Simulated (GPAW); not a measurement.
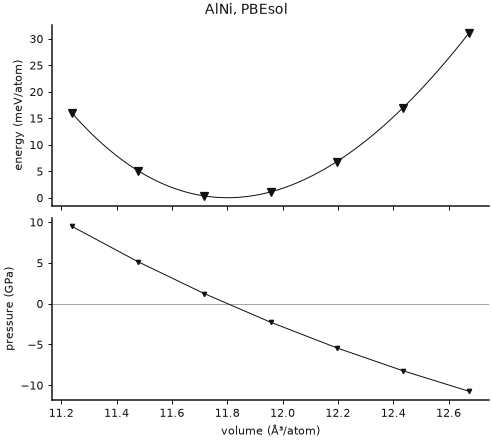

Plotted: energy and pressure against volume for AlNi, space group Pm-3m (No. 221).

Cell as given: a = 2.881 Å, b = 2.881 Å, c = 2.881 Å, α = 90.00°, β = 90.00°, γ = 90.00°; 2 atoms.

How it was computed, with GPAW 26.7.0: PAW DFT in plane waves, on a grid or in atomic orbitals, collinear spins; energies at scaled volumes of the given cell, shape and fractions fixed, counted from the fit's minimum, third-order Birch-Murnaghan fit. Level: PBEsol, collinear spin.

- k mesh: 9×9×9
- occupations: Fermi–Dirac
- smearing width: 0.05 eV
- potentials: PAW data sets made by gpaw setup for the functional
- wave cutoff: 600 eV
- program settings: basis pw

The numbers behind the figure:

```tsv
volume (Å³/atom)	energy (meV/atom)	pressure (GPa)
11.24	15.93	9.47
11.48	5.07	5.13
11.72	0.32	1.23
11.96	1.10	-2.27
12.20	6.82	-5.41
12.43	16.98	-8.22
12.67	31.12	-10.74
```

Caveats: nickel data set pressure off other codes.

Time and hardware: the PBEsol equation of state behind this (2 atoms in its input) needed 2.5 min of wall time on one thread of Arm Neoverse V2. The host was shared with other jobs, which can slow a run.
